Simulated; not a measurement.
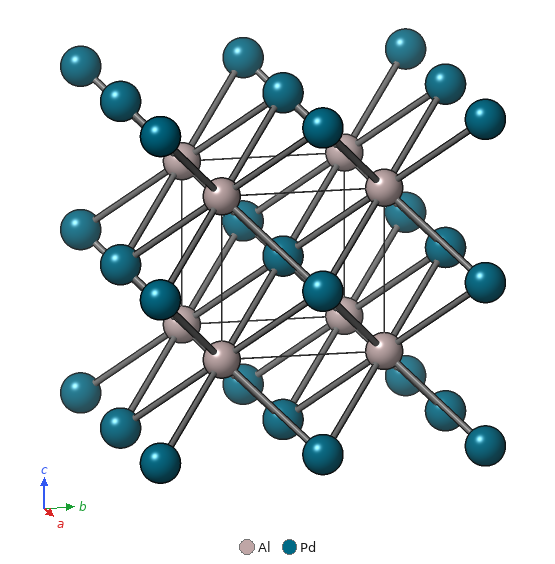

This ball-and-stick model is shown slightly off an axis. Thin lines show the conventional unit cell, with boundary atoms drawn in all their periodic places. Bonded atoms from the next cells complete the picture. Cell: a = 3.08 Å, b = 3.08 Å, c = 3.08 Å, α = 90.00°, β = 90.00°, γ = 90.00°.

It goes back to a structure listed in the Materials Project. Earlier steps of the study may have refined or changed the cell and positions. It went into a calculation with the program.

Explain the picture.

The solid is AlPd. Space group: Pm-3m (No. 221). Lattice: primitive cubic. Its structure type: caesium chloride (CsCl, B2) type. Atoms per cell: 2 (1 Al, 1 Pd). The neighbours of Al are eight Pd in a cubic arrangement at about 2.7 Å. Each Pd atom is coordinated by eight Al in a cubic arrangement at about 2.7 Å. The bonds build a three-dimensional framework.

All computed values are from the program, DFT PBE, scalar-relativistic, plane waves, PAW. Settings: 420 eV cutoff, Brillouin-zone sampling on a 14×14×14 mesh, Gaussian smearing of 0.1 eV, no spin polarisation.

Classify it as metallic or gapped, with the value.

No gap: in this calculation bands cross the Fermi level.

What charge does Bader's analysis assign to each element?

Al +1.67 e; Pd -1.67 e.

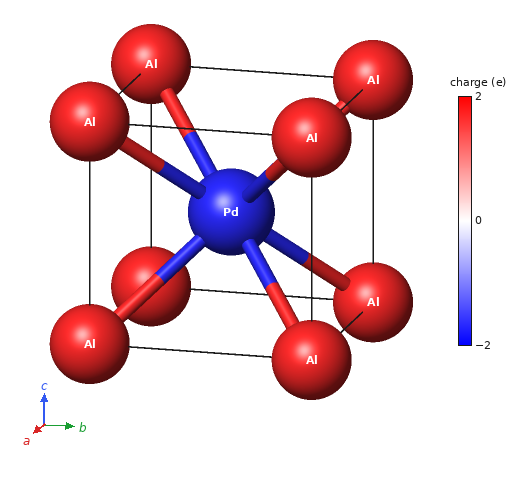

The atoms coloured by those charges. The run's cell of 2 atoms is drawn.

Is the structure in equilibrium?

Yes. All forces vanish to within 0.01 eV/Å. The pressure is 0.0 GPa, close to zero.

Cost: a run of the PBE single point behind this (2 atoms in its input) took 19 s (wall time) on one thread of Arm Neoverse V2. Command: `dft run input.yaml --threads 1 --pin off --max-ram 2560MiB --backend cpu --events-out ev --progress --plain --runs-dir out`. The host was shared, so the time is rough. The program was a development build.
